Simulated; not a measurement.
# CaCd₂P₂: a line through an energy map, part 2 of 2

One line of a two-coordinate grid on CaCd₂P₂ (P-3m1, No. 164; 5 atoms in the cell): volume per atom at fixed shape is varied, at shift of P4 along [0 0 1] = 0.316 Å.

DFT PBE, scalar-relativistic, plane waves, PAW. Earlier steps stand in the parts before.

### 6 Grid point (0.316 Å, 22.75 Å³)

The input, input.yaml:

```yaml
crystal:
  lattice:
    - [4.3124049488, 0.0, 0.0]
    - [-2.1562024744, 3.734652237, 0.0]
    - [0.0, 0.0, 7.0624019219]
  atoms:
    - { symbol: Ca, position: [0.0, 0.0, 0.0] }
    - { symbol: Cd, position: [0.3333333333, 0.6666666667, 0.6389582445] }
    - { symbol: Cd, position: [0.6666666667, 0.3333333333, 0.3610417555] }
    - { symbol: P, position: [0.3333333333, 0.6666666667, 0.2841031207] }
    - { symbol: P, position: [0.6666666667, 0.3333333333, 0.7158968793] }
basis:
  ecutwfc: 420
kpoints:
  mp_grid: { grid: [9, 9, 4] }
hamiltonian:
  xc: pbe
  pseudopotentials: { kind: paw }
scf:
  occupations: { method: gaussian, width: 0.05 }
output:
  forces: true
  stress: true
  eigenvalues: true
```

Command:

```sh
> dft run input.yaml --threads 1 --pin off --max-ram 2048MiB --backend cpu --events-out ev --progress --plain --runs-dir out
```

The log of the run:

```text
Warning: RAYON_NUM_THREADS=1 ignored (pool sized by the plan → 1); use --threads N
Engine: dft, aarch64-unknown-linux-gnu
Pseudopotentials: kind: paw
Pseudopotential: Ca, paw, valence charge 10, recommended cutoff 420 eV (normal), Ca.paw
Pseudopotential: Cd, paw, valence charge 20, recommended cutoff 420 eV (normal), Cd.paw
Pseudopotential: P, paw, valence charge 5, recommended cutoff 420 eV (normal), P.paw
Functional definition: PBE
  parameter kappa = 0.804
  parameter beta = 0.06672455060314922
  exchange = pbe_x(kappa = kappa, mu = beta*pi^2/3)
  correlation = pbe_c(beta = beta)
Crystal: 5 atoms, lattice volume = 113.742 Å³
Basis set: ecut = 420 eV, 2237 PW (Γ), exchange–correlation on 60×60×96 points (8 copies of the dense FFT grid, shifted against one another)
Bands: 36, of which v1, the nominal top of the filled ones, is band 30 counted from 1 (29 counted from 0)
Symmetry: 12 space group operations
Space group: P-3m1 (ITA 164), of the structure as read, at distance tolerance 4.8e-5 Å
k-points: 43 of 324
Non-local potential: Ca, projectors of the file, l = 0: 3, l = 1: 2, l = 2: 2
Non-local potential: Cd, projectors of the file, l = 0: 3, l = 1: 2, l = 2: 2, l = 3: 1
Non-local potential: P, projectors of the file, l = 0: 2, l = 1: 2, l = 2: 2
PAW form: soft (Blöchl's): semilocal exchange-correlation on the pseudo side does not see the compensation charge
PAW one-centre angular grid: Ca, 110 points (default); XC on 64 Gauss nodes
PAW one-centre angular grid: Cd, 590 points (default); XC on 64 Gauss nodes
PAW one-centre angular grid: P, 110 points (default); XC on 64 Gauss nodes
Initial density: superposition of atomic densities (neutral atoms: chi_scale 0, normalization atom), corrected by the library's trained network
Initial wavefunctions: pseudopotential atomic-orbital guess
Functional: x = pbe(κ = 0.804, μ = 0.2195149727645171), c = pbe(β = 0.06672455060314922)
SCF iter   1: F=—  HF=-19839.354757 eV  |F-HF|=—  |Δ(HF+E_count)|=         —  Δρ=1.58e-3  dr2=2.85e-3  ethr=1.77e-3  ⟨swp⟩=9.3  Hψ=7512  notcnv=0
preconditioner: auto → Resta (q_TF=auto, 2.452 Å⁻¹)  ε∞=4.5  [insulator: Δε(μ)=0.693 eV  Ē_g=12.039 eV  σ=0.050 eV  W_gap=1.00  n_scr=34 (ndim 8)  ℏωp=22.6 eV  f_vac=0.020  D(μ)=0.00/eV (n_scr^D=0)  ε∞_Penn≈4.5]
SCF iter   2: F=—  HF=-19839.354701 eV  |F-HF|=—  |Δ(HF+E_count)|=   5.64e-5  Δρ=8.23e-4  dr2=7.43e-4  ethr=4.75e-6  ⟨swp⟩=3.1  Hψ=3094  notcnv=0  defer=13
SCF iter   3: F=—  HF=-19839.354719 eV  |F-HF|=—  |Δ(HF+E_count)|=   1.82e-5  Δρ=3.04e-4  dr2=1.53e-4  ethr=1.24e-6  ⟨swp⟩=2.9  Hψ=2313  notcnv=0  defer=5
automatic band count: iteration 3 solves 35 bands in place of 36: the levels show a gap, and the empty bands left out lie too high to hold charge; the band table lists the bands solved (type scf.n_extra_bands for more)
SCF iter   4: F=—  HF=-19839.354705 eV  |F-HF|=—  |Δ(HF+E_count)|=   1.43e-5  Δρ=1.05e-4  dr2=2.04e-5  ethr=2.54e-7  ⟨swp⟩=2.4  Hψ=2251  notcnv=0  defer=5
SCF iter   5: F=—  HF=-19839.354705 eV  |F-HF|=—  |Δ(HF+E_count)|=   3.98e-7  Δρ=2.70e-5  dr2=1.34e-6  ethr=3.39e-8  ⟨swp⟩=2.0  Hψ=2391  notcnv=0  defer=5
SCF iter   6: F=—  HF=-19839.354706 eV  |F-HF|=—  |Δ(HF+E_count)|=   3.18e-7  Δρ=1.30e-5  dr2=2.23e-7  ethr=2.23e-9  ⟨swp⟩=2.5  Hψ=2424  notcnv=0  defer=5
SCF iter   7: F=-19839.354706 eV  HF=-19839.354706 eV  |F-HF|=9.39e-9  |Δ(HF+E_count)|=   7.30e-8  Δρ=3.09e-6  dr2=2.31e-8  ethr=1.67e-10  ⟨swp⟩=8.2  Hψ=6442  notcnv=0
SCF 1 converged in 7 iterations: F = -19839.354706 eV  dr2 = 2.31e-8
SCF converged after 7 iterations
Free energy (F): -19839.354706 eV
Harris-Foulkes:  -19839.354706 eV  (|F-HF|=9.39e-9)
Internal energy: -19839.354706 eV  (E = F + TS)
E sigma→0 (E₀):  -19839.354706 eV
Fermi energy:    10.050841 eV
--- Per-component energies (eV) ---
  E_band       = -1062.445571
  E_kinetic    = 1429.758550
  E_local      = -9068.934762  (includes V_loc(G=0)·N_el)
  E_nonlocal   = 196.522565
  E_hartree    = 4137.666857
  E_xc         = -616.612177
  E_vxc        = -739.967782  (∫ρ·V_xc dr)
  E_paw        = -10160.922478  (= ΣΔE_a)
  E_vpaw       = -1155.161484  (= ΣTr[D̂ρ^β])
  E_aug_tail   = 0.000027  (compensation charges beyond the density's cutoff)
  E_ewald      = -5756.833287
  E_smearing   = -0.000000  (= −TS)
  E_closure    = -0.000000  (closes the sum)
  Σ components = -19839.354706   (vs F -19839.354706, Δ=0.00e0)
--- Forces (eV/Å), atoms counted from 1 ---
  atom   1  Ca    -0.00000000     0.00000000     0.00000000
  atom   2  Cd    -0.00000000     0.00000000     0.91359546
  atom   3  Cd    -0.00000000    -0.00000000    -0.91359546
  atom   4  P      0.00000000     0.00000000    -2.51071660
  atom   5  P      0.00000000    -0.00000000     2.51071660
  max |Σ_I F_I| component: 4.63e-17 eV/Å
--- Stress (GPa, compression-positive) ---
        3.570863       0.000000      -0.000000
        0.000000       3.570863       0.000000
       -0.000000       0.000000       7.094064
  P = ⅓ Tr σ = 4.7453 GPa (47.453 kbar)
--- Band table (eV; the first three rows and the last of 43) ---
  k-point 0: bands = ["-93.0295", "-93.0284", "-54.0974", "-54.0947", "-54.0947", "-54.0893", "-54.0884", "-54.0884", "-31.9021", "-12.9089", "-12.8692", "-12.8692", "-1.8782", "-1.3803", "0.5227", "0.5227", "0.5401", "0.5401", "0.9870", "0.9870", "1.0512", "1.3267", "1.3267", "1.7478", "4.9035", "8.4305", "8.4305", "9.3358", "9.6979", "9.6979", "10.4113", "10.7280", "11.8256", "12.1664", "12.1664"]
  k-point 1: bands = ["-93.0295", "-93.0284", "-54.0974", "-54.0947", "-54.0947", "-54.0893", "-54.0884", "-54.0884", "-31.9021", "-12.9090", "-12.8692", "-12.8692", "-1.8174", "-1.4162", "0.5202", "0.5202", "0.5419", "0.5419", "0.9900", "0.9900", "1.0533", "1.3238", "1.3238", "1.5562", "5.3717", "8.5441", "8.5441", "8.6271", "9.4792", "9.4792", "10.4040", "11.0696", "12.2291", "12.2291", "12.2505"]
  k-point 2: bands = ["-93.0295", "-93.0284", "-54.0974", "-54.0947", "-54.0947", "-54.0892", "-54.0884", "-54.0884", "-31.9021", "-12.9091", "-12.8692", "-12.8692", "-1.7371", "-1.4710", "0.5178", "0.5178", "0.5437", "0.5437", "0.9930", "0.9930", "1.0585", "1.3208", "1.3208", "1.3855", "5.9585", "7.9350", "8.7288", "8.7288", "9.2040", "9.2040", "10.4489", "11.1259", "12.1736", "12.1736", "12.8792"]
  k-point 42: bands = ["-93.0290", "-93.0290", "-54.0972", "-54.0972", "-54.0957", "-54.0879", "-54.0879", "-54.0877", "-31.8995", "-12.8993", "-12.8983", "-12.8983", "-1.1844", "-1.1844", "0.6797", "0.7958", "0.8157", "0.8157", "0.9324", "0.9484", "0.9484", "1.2067", "1.9690", "1.9690", "4.8663", "4.8663", "5.6785", "7.0358", "8.1707", "8.1707", "11.8337", "11.8337", "13.1698", "13.8748", "13.8748"]
```

Run time: 19 s. Hardware: 1 thread of Arm Neoverse N1, shared host; peak memory 0.42 GiB.

On the map this point reads 148 meV/atom.

### 7 Grid point (0.316 Å, 23.96 Å³)

input.yaml: that of step 6 with these lines changed.

```diff
@@ -2,5 +2,5 @@
   lattice:
-    - [4.3124049488, 0.0, 0.0]
-    - [-2.1562024744, 3.734652237, 0.0]
-    - [0.0, 0.0, 7.0624019219]
+    - [4.3877631943, 0.0, 0.0]
+    - [-2.1938815972, 3.7999143921, 0.0]
+    - [0.0, 0.0, 7.1858157072]
   atoms:
```

Command:

```sh
> dft run input.yaml --threads 1 --pin off --max-ram 2048MiB --backend cpu --events-out ev --progress --plain --runs-dir out
```

The log of the run:

```text
Warning: RAYON_NUM_THREADS=1 ignored (pool sized by the plan → 1); use --threads N
[... 10 set-up lines as earlier in the session ...]
Crystal: 5 atoms, lattice volume = 119.810 Å³
Basis set: ecut = 420 eV, 2335 PW (Γ), exchange–correlation on 60×60×100 points (8 copies of the dense FFT grid, shifted against one another)
Bands: 36, of which v1, the nominal top of the filled ones, is band 30 counted from 1 (29 counted from 0)
[... 1 set-up line as earlier in the session ...]
Space group: P-3m1 (ITA 164), of the structure as read, at distance tolerance 4.9e-5 Å
k-points: 43 of 324
[... 10 set-up lines as earlier in the session ...]
SCF iter   1: F=—  HF=-19839.463838 eV  |F-HF|=—  |Δ(HF+E_count)|=         —  Δρ=1.68e-3  dr2=3.59e-3  ethr=1.77e-3  ⟨swp⟩=9.4  Hψ=7585  notcnv=0
preconditioner: auto → Resta (q_TF=auto, 2.431 Å⁻¹)  ε∞=5.5  [insulator: Δε(μ)=0.521 eV  Ē_g=9.567 eV  σ=0.050 eV  W_gap=1.00  n_scr=34 (ndim 8)  ℏωp=20.4 eV  f_vac=0.023  D(μ)=0.00/eV (n_scr^D=0)  ε∞_Penn≈5.5]
SCF iter   2: F=—  HF=-19839.463208 eV  |F-HF|=—  |Δ(HF+E_count)|=   6.30e-4  Δρ=9.05e-4  dr2=9.52e-4  ethr=5.99e-6  ⟨swp⟩=3.0  Hψ=2874  notcnv=0  defer=16
SCF iter   3: F=—  HF=-19839.463226 eV  |F-HF|=—  |Δ(HF+E_count)|=   1.80e-5  Δρ=3.04e-4  dr2=1.73e-4  ethr=1.59e-6  ⟨swp⟩=2.9  Hψ=2281  notcnv=0  defer=4
automatic band count: iteration 3 solves 35 bands in place of 36: the levels show a gap, and the empty bands left out lie too high to hold charge; the band table lists the bands solved (type scf.n_extra_bands for more)
SCF iter   4: F=—  HF=-19839.463229 eV  |F-HF|=—  |Δ(HF+E_count)|=   3.11e-6  Δρ=1.02e-4  dr2=2.51e-5  ethr=2.88e-7  ⟨swp⟩=2.9  Hψ=2357  notcnv=0  defer=4
SCF iter   5: F=—  HF=-19839.463193 eV  |F-HF|=—  |Δ(HF+E_count)|=   3.59e-5  Δρ=3.22e-5  dr2=1.72e-6  ethr=4.19e-8  ⟨swp⟩=2.0  Hψ=2366  notcnv=0  defer=4
SCF iter   6: F=—  HF=-19839.463193 eV  |F-HF|=—  |Δ(HF+E_count)|=   4.28e-7  Δρ=1.54e-5  dr2=3.39e-7  ethr=2.86e-9  ⟨swp⟩=2.2  Hψ=2392  notcnv=0  defer=4
SCF iter   7: F=-19839.463193 eV  HF=-19839.463193 eV  |F-HF|=1.57e-8  |Δ(HF+E_count)|=   6.53e-8  Δρ=3.86e-6  dr2=3.77e-8  ethr=1.67e-10  ⟨swp⟩=8.3  Hψ=6546  notcnv=0
SCF 1 converged in 7 iterations: F = -19839.463193 eV  dr2 = 3.77e-8
SCF converged after 7 iterations
Free energy (F): -19839.463193 eV
Harris-Foulkes:  -19839.463193 eV  (|F-HF|=1.57e-8)
Internal energy: -19839.463193 eV  (E = F + TS)
E sigma→0 (E₀):  -19839.463193 eV
Fermi energy:    9.227825 eV
--- Per-component energies (eV) ---
  E_band       = -1098.309583
  E_kinetic    = 1426.125181
  E_local      = -9228.501597  (includes V_loc(G=0)·N_el)
  E_nonlocal   = 196.382034
  E_hartree    = 4200.603633
  E_xc         = -614.825530
  E_vxc        = -737.552987  (∫ρ·V_xc dr)
  E_paw        = -10161.285183  (= ΣΔE_a)
  E_vpaw       = -1155.974068  (= ΣTr[D̂ρ^β])
  E_aug_tail   = 0.000027  (compensation charges beyond the density's cutoff)
  E_ewald      = -5657.961758
  E_smearing   = -0.000000  (= −TS)
  E_closure    = 0.000000  (closes the sum)
  Σ components = -19839.463193   (vs F -19839.463193, Δ=0.00e0)
--- Forces (eV/Å), atoms counted from 1 ---
  atom   1  Ca     0.00000000    -0.00000000     0.00000000
  atom   2  Cd    -0.00000000    -0.00000000     0.70134966
  atom   3  Cd     0.00000000     0.00000000    -0.70134966
  atom   4  P     -0.00000000    -0.00000000    -2.07351965
  atom   5  P      0.00000000     0.00000000     2.07351965
  max |Σ_I F_I| component: 2.78e-17 eV/Å
--- Stress (GPa, compression-positive) ---
        0.120497      -0.000000      -0.000000
        0.000000       0.120497      -0.000000
       -0.000000      -0.000000       3.201375
  P = ⅓ Tr σ = 1.1475 GPa (11.475 kbar)
--- Band table (eV; the first three rows and the last of 43) ---
  k-point 0: bands = ["-93.6076", "-93.6068", "-54.6745", "-54.6709", "-54.6709", "-54.6681", "-54.6659", "-54.6659", "-32.7623", "-13.7509", "-13.7232", "-13.7232", "-2.2439", "-1.7959", "0.0253", "0.0253", "0.0390", "0.0390", "0.4311", "0.4311", "0.4863", "0.7307", "0.7307", "1.1365", "4.4332", "7.7828", "7.7828", "8.5705", "8.9614", "8.9614", "9.4911", "9.9358", "11.1344", "11.4616", "11.4616"]
  k-point 1: bands = ["-93.6076", "-93.6068", "-54.6745", "-54.6709", "-54.6709", "-54.6681", "-54.6659", "-54.6659", "-32.7624", "-13.7510", "-13.7233", "-13.7233", "-2.1881", "-1.8288", "0.0233", "0.0233", "0.0404", "0.0404", "0.4336", "0.4336", "0.4882", "0.7284", "0.7284", "0.9746", "4.8583", "7.8724", "7.8887", "7.8887", "8.7635", "8.7635", "9.6071", "10.2262", "11.4722", "11.5096", "11.5096"]
  k-point 2: bands = ["-93.6076", "-93.6068", "-54.6745", "-54.6709", "-54.6709", "-54.6681", "-54.6659", "-54.6659", "-32.7624", "-13.7511", "-13.7233", "-13.7233", "-2.1141", "-1.8796", "0.0213", "0.0213", "0.0418", "0.0418", "0.4360", "0.4360", "0.4926", "0.7260", "0.7260", "0.8273", "5.4043", "7.2096", "8.0592", "8.0592", "8.5126", "8.5126", "9.7011", "10.2817", "11.4574", "11.4574", "12.0042"]
  k-point 42: bands = ["-93.6072", "-93.6072", "-54.6737", "-54.6737", "-54.6716", "-54.6661", "-54.6661", "-54.6654", "-32.7604", "-13.7462", "-13.7462", "-13.7437", "-1.6159", "-1.6159", "0.1574", "0.2645", "0.2855", "0.2855", "0.3852", "0.3991", "0.3991", "0.6302", "1.3342", "1.3342", "4.3390", "4.3390", "5.2311", "6.4596", "7.5567", "7.5567", "11.0969", "11.0969", "12.3683", "13.0039", "13.0039"]
```

It took 21 s on 1 thread of Arm Neoverse N1, shared host; peak memory 0.43 GiB.

That is 126 meV/atom from the zero.

### 8 The run at (0.316 Å, 24.57 Å³)

input.yaml: that of step 7 with these lines changed.

```diff
@@ -2,5 +2,5 @@
   lattice:
-    - [4.3877631943, 0.0, 0.0]
-    - [-2.1938815972, 3.7999143921, 0.0]
-    - [0.0, 0.0, 7.1858157072]
+    - [4.4244445918, 0.0, 0.0]
+    - [-2.2122222959, 3.8316814142, 0.0]
+    - [0.0, 0.0, 7.2458886306]
   atoms:
```

Command:

```sh
> dft run input.yaml --threads 1 --pin off --max-ram 2048MiB --backend cpu --events-out ev --progress --plain --runs-dir out
```

The log of the run:

```text
[... 36 lines left out ...]
SCF 1 converged in 7 iterations: F = -19839.470776 eV  dr2 = 3.43e-8
SCF converged after 7 iterations
Free energy (F): -19839.470776 eV
Harris-Foulkes:  -19839.470776 eV  (|F-HF|=8.06e-9)
Internal energy: -19839.470776 eV  (E = F + TS)
E sigma→0 (E₀):  -19839.470776 eV
Fermi energy:    8.845791 eV
--- Per-component energies (eV) ---
  E_band       = -1115.074499
  E_kinetic    = 1424.494225
  E_local      = -9304.454648  (includes V_loc(G=0)·N_el)
  E_nonlocal   = 196.327565
  E_hartree    = 4230.671427
  E_xc         = -613.999932
  E_vxc        = -736.436556  (∫ρ·V_xc dr)
  E_paw        = -10161.455704  (= ΣΔE_a)
  E_vpaw       = -1156.351378  (= ΣTr[D̂ρ^β])
  E_aug_tail   = 0.000026  (compensation charges beyond the density's cutoff)
  E_ewald      = -5611.053736
  E_smearing   = -0.000000  (= −TS)
  E_closure    = 0.000000  (closes the sum)
  Σ components = -19839.470776   (vs F -19839.470776, Δ=0.00e0)
--- Forces (eV/Å), atoms counted from 1 ---
  atom   1  Ca    -0.00000000    -0.00000000     0.00000000
  atom   2  Cd     0.00000000    -0.00000000     0.60993457
  atom   3  Cd    -0.00000000     0.00000000    -0.60993457
  atom   4  P      0.00000000    -0.00000000    -1.88354836
  atom   5  P      0.00000000     0.00000000     1.88354836
  max |Σ_I F_I| component: 2.22e-16 eV/Å
--- Stress (GPa, compression-positive) ---
       -1.274458       0.000000      -0.000000
        0.000000      -1.274458      -0.000000
       -0.000000      -0.000000       1.607231
  P = ⅓ Tr σ = -0.3139 GPa (-3.139 kbar)
--- Band table (eV; the first three rows and the last of 43) ---
  k-point 0: bands = ["-93.8792", "-93.8785", "-54.9456", "-54.9417", "-54.9417", "-54.9399", "-54.9373", "-54.9373", "-33.1629", "-14.1437", "-14.1209", "-14.1209", "-2.4145", "-1.9904", "-0.2102", "-0.2102", "-0.1984", "-0.1984", "0.1696", "0.1696", "0.2207", "0.4513", "0.4513", "0.8502", "4.2168", "7.4846", "7.4846", "8.2175", "8.6224", "8.6224", "9.0653", "9.5692", "10.8117", "11.1321", "11.1321"]
  k-point 1: bands = ["-93.8792", "-93.8785", "-54.9456", "-54.9417", "-54.9417", "-54.9399", "-54.9373", "-54.9373", "-33.1629", "-14.1437", "-14.1209", "-14.1209", "-2.3610", "-2.0220", "-0.2121", "-0.2121", "-0.1971", "-0.1971", "0.1718", "0.1718", "0.2226", "0.4492", "0.4492", "0.7012", "4.6222", "7.5241", "7.5870", "7.5870", "8.4338", "8.4338", "9.2339", "9.8359", "11.1142", "11.1737", "11.1737"]
  k-point 2: bands = ["-93.8792", "-93.8785", "-54.9456", "-54.9417", "-54.9417", "-54.9400", "-54.9373", "-54.9373", "-33.1629", "-14.1438", "-14.1209", "-14.1209", "-2.2899", "-2.0708", "-0.2139", "-0.2139", "-0.1958", "-0.1958", "0.1740", "0.1740", "0.2266", "0.4471", "0.4471", "0.5644", "5.1486", "6.8760", "7.7511", "7.7511", "8.1936", "8.1936", "9.3522", "9.8894", "11.1231", "11.1231", "11.6013"]
  k-point 42: bands = ["-93.8789", "-93.8789", "-54.9447", "-54.9447", "-54.9423", "-54.9376", "-54.9376", "-54.9368", "-33.1611", "-14.1413", "-14.1413", "-14.1374", "-1.8178", "-1.8178", "-0.0892", "0.0137", "0.0350", "0.0350", "0.1274", "0.1403", "0.1403", "0.3590", "1.0366", "1.0366", "4.0978", "4.0978", "5.0247", "6.1947", "7.2735", "7.2735", "10.7551", "10.7551", "11.9945", "12.5985", "12.5985"]
```

Run time: 21 s. Hardware: 1 thread of Arm Neoverse N1, shared host; peak memory 0.44 GiB.

Energy on the map's scale: 124 meV/atom.

### 9 What came out

The summary covers parts 1 to 2.

| volume per atom at fixed shape (Å³) | step | energy (meV/atom) | slope (meV/atom per Å³) | pressure (GPa) | band gap on the k-mesh (eV) | largest force on an atom (eV/Å) |
| --- | --- | --- | --- | --- | --- | --- |
| 20.93 | 3 | 242 | −77 | 12.4 | 0.66 | 3.34 |
| 21.54 | 4 | 201 | −59 | 9.5 | 0.70 | 3.04 |
| 22.14 | 5 | 170 | −43 | 6.9 | 0.73 | 2.76 |
| 22.75 | 6 | 148 | −30 | 4.7 | 0.71 | 2.51 |
| 23.36 | – | 133 | −18 | 2.8 | 0.62 | 2.28 |
| 23.96 | 7 | 126 | −7 | 1.1 | 0.53 | 2.07 |
| 24.57 | 8 | 124 | 2 | −0.3 | 0.44 | 1.88 |

Energies count from the relaxed crystal. Rows without a step come from runs not printed here or follow by symmetry. Slopes come from the forces (and the stress, where the cell changes), not from differences of energies.

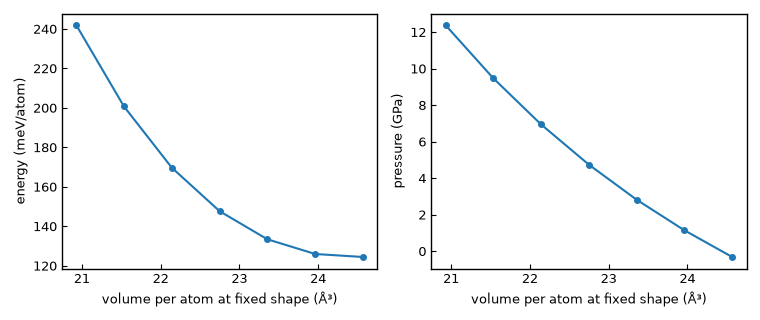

Energy and pressure along the line.

The lowest point computed is at the end of the line, 24.57 Å³, but the slope there points inward, so the minimum lies between it and the next point. The highest point computed, at 20.93 Å³, lies 117 meV/atom above the lowest. This is one cut through a surface in two coordinates; the map's lowest point lies off it. A rigid map gives upper bounds: relaxing the other coordinates can only lower a point.

The gaps are Kohn-Sham values of a semilocal functional, not quasiparticle or optical gaps. Such gaps usually fall short of the measured ones.
